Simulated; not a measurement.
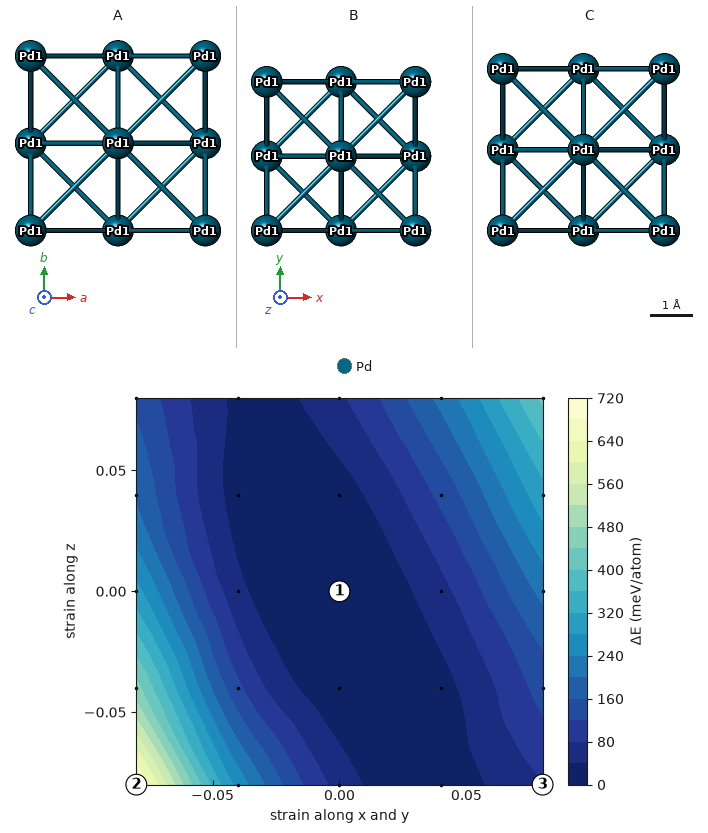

A scan of a crystal of Pd (Fm-3m): the cell is strained equally along x and y and separately along z, with the atoms kept at their fractional coordinates. x, y and z are the Cartesian axes of the input. The map is interpolated between the computed points (dots). The frames are shuffled; each belongs to one numbered point. Style: ball-and-stick. Shown: the conventional cell (4 times the calculation's cell), repeated 1 × 1 × 2 with one cell outlined, along the c axis. Lengths and directions refer to the drawn axes.

Level of theory: DFT PBEsol, scalar-relativistic, plane waves, PAW. Settings: plane-wave cutoff 420 eV; k-point mesh 20 × 20 × 20; occupations gaussian; smearing width 0.15 eV; no spin polarisation. Energies (free energies at the smearing named) are counted from the cell as listed in its source, which wasn't relaxed.

### Which frame belongs to which numbered point?

Point 1 is frame C, at (0.000, 0.000) and 0 meV/atom; 2 is frame B, at (−0.080, −0.080) and 695 meV/atom; 3 is frame A, at (0.080, −0.080) and 77 meV/atom. In pairs of (strain along x and y; strain along z): the lowest computed point lies at (0.000, 0.000) (0 meV/atom), the highest at (−0.080, −0.080) (695 meV/atom). The valley is tilted: raising the in-plane strain is made harder by raising the strain along z. Over the ranges scanned the energy rises more along the first axis, the in-plane strain. The pressure runs from −25.1 GPa at (0.080, 0.080) to 92.3 GPa at (−0.080, −0.080).

Cost: 25 of the runs behind this (PBEsol single point) took 2.6 to 10 s of wall time each (median 7.2 s), on one thread of Arm Neoverse V1. Launch command: `dft run input.yaml --threads 1 --pin off --max-ram 2560MiB --backend cpu --events-out ev --progress --plain --runs-dir out`. The hosts were shared with other jobs. The program was a development build.
